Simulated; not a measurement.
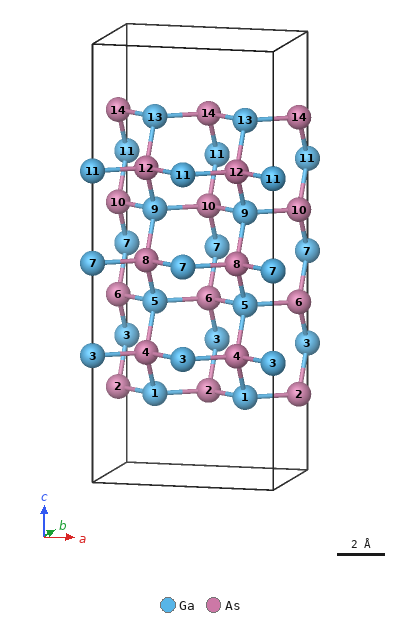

*The input geometry (ball-and-stick view of the 2 × 1 repeat of the cell, with the vacuum cut short, seen slightly off an axis; atoms are numbered from 1 in the order of the input).*

Near neighbours in the crystal (not all of them lie inside the picture): Ga has 3 As at 2.45 Å; As has 3 Ga at 2.45 Å; Ga has 4 As at 2.45 Å; As has 4 Ga at 2.45 Å.

Single-point calculation, with input and output: GaAs (part 1 of 2)

- system: GaAs (slab, 14 atoms in the cell)
- method: DFT PBEsol, scalar-relativistic, plane waves, PAW, no spin polarisation

The structure derives from an entry of the Crystallography Open Database. Figures and captions count atoms from 1; the log counts them from 0 in places.

## Log
```
Engine: dft, aarch64-unknown-linux-gnu
Pseudopotentials: kind: paw
Pseudopotential: Ga, paw, valence charge 13, recommended cutoff 420 eV (normal), Ga.paw
Pseudopotential: As, paw, valence charge 15, recommended cutoff 420 eV (normal), As.paw
Functional definition: PBEsol
  exchange = pbesol_x
  correlation = pbesol_c
Crystal: 14 atoms, lattice volume = 611.315 Å³
Basis set: ecut = 420 eV, 12021 PW (Γ), exchange–correlation on 54×80×384 points (8 copies of the dense FFT grid, shifted against one another)
Bands: 118, of which v1, the nominal top of the filled ones, is band 98 counted from 1 (97 counted from 0)
Symmetry: 2 space group operations
k-points: 20 of 54 (time reversal used)
Non-local potential: Ga, projectors of the file, l = 0: 2, l = 1: 2, l = 2: 3, l = 3: 1
Non-local potential: As, projectors of the file, l = 0: 2, l = 1: 2, l = 2: 3, l = 3: 1
PAW form: soft (Blöchl's): semilocal exchange-correlation on the pseudo side does not see the compensation charge
PAW frozen core: Ga, regenerated for the run's functional, and the local potential with it (the file was generated under x = pbe(κ = 0.804, μ = 0.2195149727645171), c = pbe(β = 0.06672455060314922))
PAW frozen core: As, regenerated for the run's functional, and the local potential with it (the file was generated under x = pbe(κ = 0.804, μ = 0.2195149727645171), c = pbe(β = 0.06672455060314922))
PAW one-centre angular grid: Ga, 590 points (default); XC on 64 Gauss nodes
PAW one-centre angular grid: As, 590 points (default); XC on 64 Gauss nodes
Initial density: superposition of atomic densities (neutral atoms: chi_scale 0, normalization atom), corrected by the library's trained network
Initial wavefunctions: pseudopotential atomic-orbital guess
Functional: x = pbesol(κ = 0.804, μ = 0.12345679012345678), c = pbesol(β = 0.046)
SCF iter   1: F=—  HF=-59894.628465 eV  |F-HF|=—  |Δ(HF+E_count)|=         —  Δρ=2.59e-3  dr2=8.46e-2  ethr=1.77e-3  p=0.000 e·Å  D=3.98e-14 V/Å  ΔV_dip=-0.00 eV  dr2_dipole=1.15e-11  V_vac-E_F(+/−)=4.76/4.76 eV  ⟨swp⟩=6.0  Hψ=8373  notcnv=0  defer=106
efield: sawtooth ramp at fractional position 0.9500 (placed from the atoms, in the widest stretch of the axis that holds none; the zero of the levels goes with the place), width 0.1000; the density the first Hamiltonian is built on has a dipole p = 0.000 e·Å; the dipole correction subtracts the counter field D = 3.98e-14 V/Å, which shifts the + side's vacuum level by -0.00 eV against the − side's; the planar-averaged density in the ramp window peaks in size at 3.4e-6 e/Å³
preconditioner: auto → Resta (q_TF=auto, 2.257 Å⁻¹)  ε∞=2.4  [insulator: Δε(μ)=0.198 eV  Ē_g=14.097 eV  σ=0.050 eV  W_gap=0.99  n_scr=128 (ndim 8)  ℏωp=16.9 eV  f_vac=0.459  D(μ)=0.04/eV (n_scr^D=0)  ε∞_Penn≈2.4  vacuum switching on, ρ_ref=1.4e-2 e/Å³]
SCF iter   2: F=—  HF=-59894.601123 eV  |F-HF|=—  |Δ(HF+E_count)|=   2.73e-2  Δρ=1.25e-3  dr2=1.25e-2  ethr=4.31e-5  p=-0.000 e·Å  D=-1.61e-7 V/Å  ΔV_dip=0.00 eV  dr2_dipole=3.81e-9  V_vac-E_F(+/−)=4.74/4.74 eV  ⟨swp⟩=2.8  Hψ=4522  notcnv=0  defer=265
preconditioner: auto → LDOS  [insulator: Δε(μ)=0.157 eV  Ē_g=14.116 eV  σ=0.050 eV  W_gap=0.97  n_scr=128 (ndim 8)  ℏωp=16.9 eV  f_vac=0.459  D(μ)=0.19/eV (n_scr^D=2)  ε∞_Penn≈2.4  β→1.0]
SCF iter   3: F=—  HF=-59894.602713 eV  |F-HF|=—  |Δ(HF+E_count)|=   1.59e-3  Δρ=5.50e-4  dr2=3.33e-3  ethr=6.39e-6  p=0.000 e·Å  D=1.96e-6 V/Å  ΔV_dip=-0.00 eV  dr2_dipole=1.45e-10  V_vac-E_F(+/−)=4.73/4.73 eV  ⟨swp⟩=2.0  Hψ=3606  notcnv=0  defer=265
SCF iter   4: F=—  HF=-59894.601598 eV  |F-HF|=—  |Δ(HF+E_count)|=   1.12e-3  Δρ=1.92e-4  dr2=2.70e-4  ethr=1.70e-6  p=0.000 e·Å  D=1.80e-6 V/Å  ΔV_dip=-0.00 eV  dr2_dipole=1.60e-9  V_vac-E_F(+/−)=4.72/4.72 eV  ⟨swp⟩=2.0  Hψ=3556  notcnv=0  defer=265
SCF iter   5: F=—  HF=-59894.601519 eV  |F-HF|=—  |Δ(HF+E_count)|=   7.91e-5  Δρ=5.22e-5  dr2=2.56e-5  ethr=1.38e-7  p=0.000 e·Å  D=7.07e-7 V/Å  ΔV_dip=-0.00 eV  dr2_dipole=3.65e-10  V_vac-E_F(+/−)=4.72/4.72 eV  ⟨swp⟩=2.0  Hψ=3355  notcnv=0  defer=265
SCF iter   6: F=—  HF=-59894.601642 eV  |F-HF|=—  |Δ(HF+E_count)|=   1.23e-4  Δρ=1.75e-5  dr2=1.91e-6  ethr=1.31e-8  p=0.000 e·Å  D=5.75e-7 V/Å  ΔV_dip=-0.00 eV  dr2_dipole=2.08e-10  V_vac-E_F(+/−)=4.72/4.72 eV  ⟨swp⟩=2.0  Hψ=3556  notcnv=0  defer=265
SCF iter   7: F=—  HF=-59894.601644 eV  |F-HF|=—  |Δ(HF+E_count)|=   2.43e-6  Δρ=5.32e-6  dr2=2.93e-7  ethr=9.74e-10  p=0.000 e·Å  D=2.93e-7 V/Å  ΔV_dip=-0.00 eV  dr2_dipole=6.64e-11  V_vac-E_F(+/−)=4.72/4.72 eV  ⟨swp⟩=2.0  Hψ=3556  notcnv=0  defer=265
SCF iter   8: F=-59894.601645 eV  HF=-59894.601644 eV  |F-HF|=6.54e-8  |Δ(HF+E_count)|=   2.38e-7  Δρ=2.01e-6  dr2=3.11e-8  ethr=5.10e-11  p=0.000 e·Å  D=2.03e-7 V/Å  ΔV_dip=-0.00 eV  dr2_dipole=3.27e-11  V_vac-E_F(+/−)=4.72/4.72 eV  ⟨swp⟩=18.6  Hψ=19403  notcnv=0
SCF 1 converged in 8 iterations: F = -59894.601645 eV  dr2 = 3.11e-8
  greatest PAW one-centre occupation: 0.999 electrons in one spin orbital (limit 2), on the As atom at site 13 (counted from 0), in its partial waves of l = 2
```

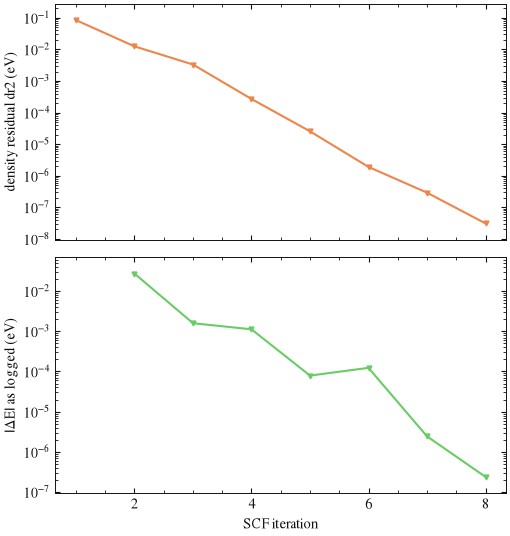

*Convergence of the self-consistent field: density residual dr2 and size of the energy change against the SCF iteration.*

The residual falls at every step.

```
WARN: The output density's exchange-correlation potential varies sharply where the density is thin. Do not read a vacuum level from v_tot or v_xc, or from such a field of the output density. On a cell that repeats whose density bears no net charge and no dipole along the vacuum's axis use v_es (v_loc + v_h of the components); under efield.dipole_correction with no amplitude use v_es + v_field, which holds any external_charges[].barrier, or the levels of the report's work_function block, which leave it out; under a non-zero efield.amplitude the vacuum is tilted and has no level; on a cell that repeats and bears such a dipole with no correction it is tilted too, and efield.dipole_correction with no amplitude gives each side of its ramp a level where efield: is served; in a cell that repeats whose density bears a net charge (total_charge, or a fill off its count) it is curved and has none; of a slab under crystal.periodic whose density bears no net charge use v_es, which has a level on each side, short of where the two are joined; of another it falls or rises all the way out and has none; of a slab beside external_charges read slab_vacuum_level instead, which it has where they leave it neutral. The grid or the basis barely resolves most such structure, and the values can differ between equally converged runs; as a rule a tighter scf.convergence.dr2_threshold does not remove it. Where the density itself ripples (under the LDA too) a higher basis.ecutwfc lessens it. The files hold the spikes' plane waves up to the density's cutoff. Files: v_tot_of_output_density and the like, and their columns of v_z.tsv (output.write_potential); v_xc_of_output_density and the like, and their columns of v_comp_z.tsv (output.write_potential_components). Measured: with its Gaussian average of σ = 0.25 Å subtracted twice, the exchange-correlation potential is over 0.1 eV at 45 of the grid points where the equally averaged density (valence and model cores) is under 1e-3 e/Å³, and 0.246 eV at the most among them, at an averaged density of 1.1e-8 e/Å³. The input density's (outcome.potential() and, of a run that writes arrays, v_tot and v_xc) is over 0.1 eV, so measured, at 52 points of its own thin density, 0.136 eV at the most. See output.write_potential in the manual, Limitations
SCF converged after 8 iterations
Free energy (F): -59894.601645 eV
Harris-Foulkes:  -59894.601644 eV  (|F-HF|=6.54e-8)
Internal energy: -59894.601330 eV  (E = F + TS)
E sigma→0 (E₀):  -59894.601487 eV
Entropy (-TS):   -0.000315 eV (-0.022 meV/atom)
Fermi energy:    1.904231 eV
Dipole field:    D = -0.000004 V/Å  (p = -0.000014 e·Å, saw-weighted, corrected)
Work function:   Φ+ = 4.7183 eV   Φ− = 4.7182 eV
Levels:          The Fermi level and band energies are counted from a zero that moves with the ramp; work functions are not
--- Per-component energies (eV) ---
  E_band       = -3413.291289
  E_kinetic    = 1529.522753
  E_local      = -190296.047680  (includes V_loc(G=0)·N_el)
  E_nonlocal   = -1699.405266
  E_hartree    = 94632.544998
  E_xc         = -1027.166663
  E_vxc        = -956.799883  (∫ρ·V_xc dr)
  E_paw        = -26194.160966  (= ΣΔE_a)
  E_vpaw       = -1255.666040  (= ΣTr[D̂ρ^β])
  E_aug_tail   = -0.000848  (compensation charges beyond the density's cutoff)
  E_efield     = 0.000000  (sawtooth field / dipole correction)
  E_vefield    = 0.000000  (∫n·V_field dr)
  E_ewald      = 63147.306496
  E_core_change = 12.805846  (= ΣΔE_core)
  E_smearing   = -0.000315  (= −TS)
  E_closure    = -0.000000  (closes the sum)
  Σ components = -59894.601645   (vs F -59894.601645, Δ=0.00e0)
--- Forces (eV/Å), atoms counted from 1 ---
  atom   1  Ga     0.00000000     1.04712474     1.28635127
  atom   2  As    -0.00000000    -0.20486271    -1.32596850
  atom   3  Ga     0.00000000    -0.36434490     0.25559250
  atom   4  As    -0.00000000    -0.62603319    -0.46718067
  atom   5  Ga     0.00000000     0.33302124     0.12888341
  atom   6  As     0.00000000    -0.01532671     0.04892588
  atom   7  Ga    -0.00000000    -0.17349478    -0.00000106
  atom   8  As    -0.00000000    -0.16560333     0.00000058
  atom   9  Ga    -0.00000000     0.33302170    -0.12888529
  atom  10  As    -0.00000000    -0.01532648    -0.04892384
  atom  11  Ga    -0.00000000    -0.36434518    -0.25559373
  atom  12  As     0.00000000    -0.62603341     0.46718332
  atom  13  Ga    -0.00000000     1.04712343    -1.28635181
  atom  14  As     0.00000000    -0.20486252     1.32596803
  max |Σ_I F_I| component: 5.79e-5 eV/Å
--- Stress (GPa, compression-positive) ---
       -0.571892      -0.000000      -0.000000
       -0.000000      -0.588026      -0.000002
       -0.000000      -0.000002       0.382074
  P = ⅓ Tr σ = -0.2593 GPa (-2.593 kbar)
--- Band table (eV; the first three rows and the last of 20) ---
  k-point 0: bands = ["-33.4539", "-33.4539", "-33.4437", "-33.4435", "-33.4432", "-33.4422", "-33.4419", "-33.4419", "-33.4312", "-33.4308", "-33.4280", "-33.4280", "-33.4239", "-33.4237", "-33.4237", "-33.2985", "-33.2985", "-33.2983", "-33.2980", "-33.2864", "-33.2862", "-33.2832", "-33.2827", "-33.2802", "-33.2801", "-32.8486", "-32.8486", "-32.8455", "-32.8455", "-32.7550", "-32.7550", "-32.7400", "-32.7399", "-32.7159", "-32.7158", "-13.1319", "-13.1308", "-13.1190", "-13.1185", "-13.1049", "-13.0728", "-13.0690", "-13.0569", "-13.0569", "-13.0400", "-13.0119", "-13.0088", "-12.9921", "-12.9916", "-12.9746", "-12.9701", "-12.9609", "-12.9585", "-12.9559", "-12.9528", "-12.9472", "-12.9280", "-12.8954", "-12.8945", "-12.8940", "-12.8725", "-12.8654", "-12.8492", "-12.8480", "-12.8351", "-12.8351", "-12.7975", "-12.7973", "-12.7929", "-12.7926", "-10.7718", "-10.3398", "-9.7325", "-9.0002", "-8.5168", "-8.2733", "-8.2360", "-4.9382", "-4.6998", "-4.2440", "-3.4831", "-2.2274", "-1.8634", "-1.8074", "-1.1436", "-0.8478", "-0.7317", "-0.6930", "-0.3493", "0.0189", "0.1802", "0.6545", "0.8132", "1.3188", "1.3321", "1.6858", "1.7429", "1.8087", "2.1354", "2.9002", "3.4140", "3.7930", "3.9105", "4.2343", "4.2591", "4.4184", "4.8733", "4.9760", "5.5803", "5.6676", "5.8505", "6.1112", "6.2415", "6.2836", "6.3475", "6.6682", "6.7966", "7.2688"]
```

Time and hardware: the PBEsol single point behind this (14 atoms in its input) needed 4.7 min of wall time on one thread of Arm Neoverse V1. Command: `dft run input.yaml --threads 1 --pin off --max-ram 2560MiB --backend cpu --events-out ev --progress --plain --runs-dir out`. The host was shared with other jobs. The program was a development build.
